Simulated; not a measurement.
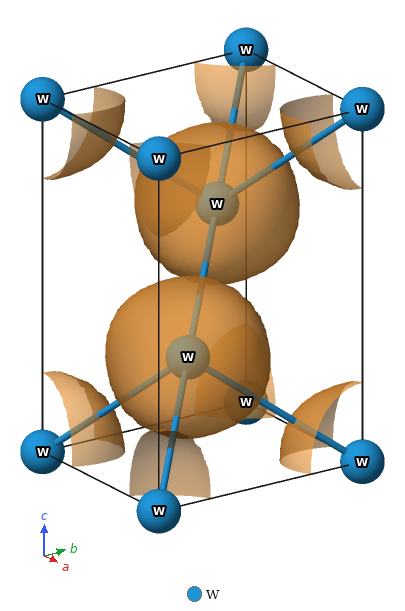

The picture shows: W. Isosurface of the valence charge density (pseudo) at 0.8 e/Å³ (orange), seen slightly off an axis. Sticks mark near contacts.

Space group R-3m; PAW files of the earlier set (soft_1).

These are results of DFT LDA, scalar-relativistic, plane waves, PAW, not measurements.

```xyz
3
Lattice="2.6709 0.0000 -2.6709 -2.6709 2.6709 0.0000 2.4214 2.4214 2.4214" Properties=species:S:1:pos:R:3 pbc="T T T"
W     0.0000    0.0000    0.0000
W     1.6975    1.6974   -0.9735
W     0.7240    3.3949    0.7240
```

> How is the density connected at this value?

At this value the density breaks into separate islands; it holds about 65 % of the electrons treated as valence (semicore included). It bridges none of the near contacts. It is pinched off along the shortest W–W (2.59 Å) contacts. On the grid the lowest density along these lines, outside the cores, is 0.55 e/Å³ (W–W, 2.59 Å).

> Does the calculation give a band gap?

It has no gap at the Fermi level at this level of theory.

The LDA single point behind this took 19 s of wall time on one thread of Arm Neoverse V1, with a peak memory of 0.44 GiB. Command: `dft run input.yaml --threads 1 --pin off --max-ram 2048MiB --backend cpu --events-out ev --progress --plain --runs-dir out`. The host was shared with other jobs. The program was a development build.
